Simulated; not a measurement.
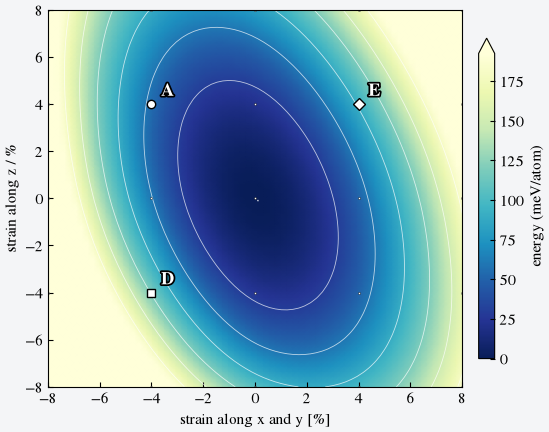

Ti₂AlC (P6_3/mmc, No. 194; 8 atoms in the cell). 
- The cell is strained homogeneously, by one strain along x and y and another along z, with fractional coordinates fixed (x along [1 0 0], z along [0 0 1] of the conventional cell).
- The first coordinate is: strain along x and y; the second: strain along z.
- The grid has 5 × 5 points.
- Points are written as (first, second).
- Energies are in meV/atom, from the lowest grid point.
- Computed with an electronic-structure code, DFT PBEsol, scalar-relativistic, plane waves, PAW. Settings: cutoff 420 eV, k-mesh 18×18×4 in the order of the run's cell vectors, gaussian smearing 0.15 eV, no spin polarisation.

In the figure: a smooth colour map with a few white contour lines, dots at the grid points, one colour for all values above the top of the scale, lettered points. Between grid points the surface is interpolated.

What kind of point is each of D, E: minimum, saddle, maximum or slope?

D: on a slope; E: on a slope. (In these two coordinates alone; a stationary point may lie a little off the grid point.)

Rank the lettered points by energy, lowest first.

A (55 meV/atom), E (93 meV/atom), D (118 meV/atom).
